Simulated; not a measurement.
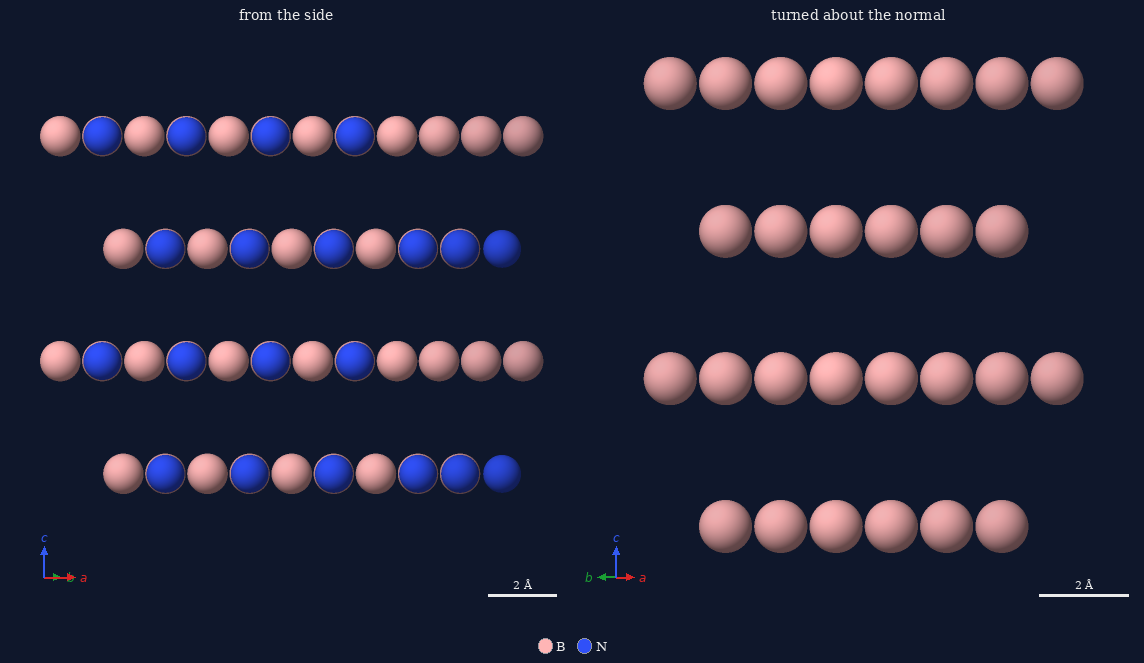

A spheres-only picture of a periodic slab, seen from the side and turned about the normal. The surface normal points up in side views; the vacuum is left out. 4×3 cells are drawn in the plane, with atoms at the edges repeated.

The cell holds 4 B, 4 N. The slab was cut from bulk BN (Fmm2).

**How is each face terminated?**

The top face ends in B and N, the bottom face in B and N. The two faces are alike.

**How thick is it?**

About 10 Å from the lowest to the highest atom.

**Write the layer sequence, upper face first.**

Four planes: BN / BN / BN / BN.

**What facet is shown?**

(0 1 0).

Setup: DFT PBE+D3(BJ), scalar-relativistic, plane waves, PAW; plane waves up to 420 eV, 12×12×1 k-mesh, Gaussian smearing of 0.05 eV, no spin polarisation.

**State the positions of the band edges relative to the top vacuum level.**

The valence edge lies 5.76 eV below it (ionisation potential) and the conduction edge 1.91 eV (electron affinity). These are Kohn-Sham band edges, only estimates of the true removal and addition energies, and on cut faces they can belong to dangling-bond states in place of the bulk bands.

The cell started as a structure based on an entry of the Materials Project, from which, or from its relaxed cell, a slab was cut. The atoms were relaxed in a fixed cell with DFT PBE+D3(BJ), scalar-relativistic, plane waves, PAW.

Run time: the PBE+D3(BJ) relaxation behind this (8 atoms in its input) needed 98 s (wall time) on one thread of Intel Xeon at 2.5 GHz (Skylake/Cascade Lake), with a peak memory of 0.44 GiB. Command: `dft run input.yaml --threads 1 --pin off --max-ram 2560MiB --backend cpu --events-out ev --progress --plain --runs-dir out`. The host was shared, so the time is rough. The program was a development build.
